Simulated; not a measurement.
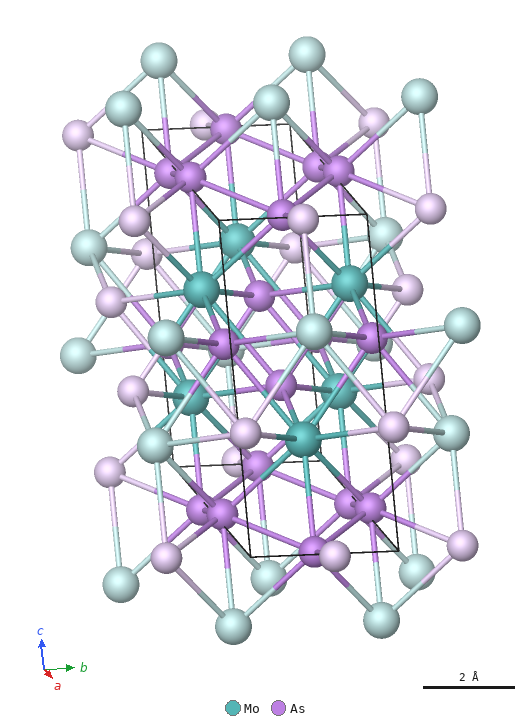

The figure gives a ball-and-stick picture of the atoms, viewed slightly off an axis. The lines enclose the conventional unit cell; boundary atoms appear with their images. The first bonded neighbours in the surrounding cells are also shown, in fainter colours.

MoAs2, space group C2/m (No. 12), a = 9.146 Å, b = 3.327 Å, c = 7.765 Å, α = 90.00°, β = 119.18°, γ = 90.00°. It goes back to a structure listed in the Materials Project. Earlier steps of the study may have refined or changed the cell and positions. The program was used for an electronic-structure calculation on it.

This one geometry was computed with an electronic-structure code (DFT, plane waves, PAW) at four levels of theory: PBEsol, PBE with spin-orbit coupling, PBE and r2SCAN.

Which level gives the highest pressure at this volume, and what does that say about its equilibrium volume?

Answer. Highest: PBE with spin-orbit coupling (0.0 GPa) and PBE (0.0 GPa), which points to the largest equilibrium volume. Lowest, with the smallest volume: PBEsol (-5.5 GPa). Levels within 0.5 GPa of each other can't be told apart.

How does the band gap change with the level of theory?

Answer. All levels give a metal.

Collect the results in a table.

Answer.
| level | cutoff (eV) | k-mesh of the run's cell | gap (eV) | pressure (GPa) |
| --- | --- | --- | --- | --- |
| PBEsol | 420 | 12×12×6 | metal | -5.5 |
| PBE with spin-orbit coupling | 420 | 12×12×6 | metal | 0.0 |
| PBE | 420 | 12×12×6 | metal | 0.0 |
| r2SCAN | 500 | 12×12×6 | metal | -2.3 |

Gaps are taken on the k-mesh, the band path or extra points of each run.

Wall-clock times with 6 atoms in the input: PBE single point, 2.7 min; PBEsol single point, 2.7 min; r2SCAN single point, 4.6 min; PBE single point with spin-orbit coupling, 9.7 min. They ran on 2 threads of Arm Neoverse V2. Launch command: `dft run input.yaml --threads 2 --pin off --max-ram 5120MiB --backend cpu --events-out ev --progress --plain --runs-dir out`. The times give a sense of scale, and aren't a controlled comparison. The hosts were shared with other jobs. The program was a development build.
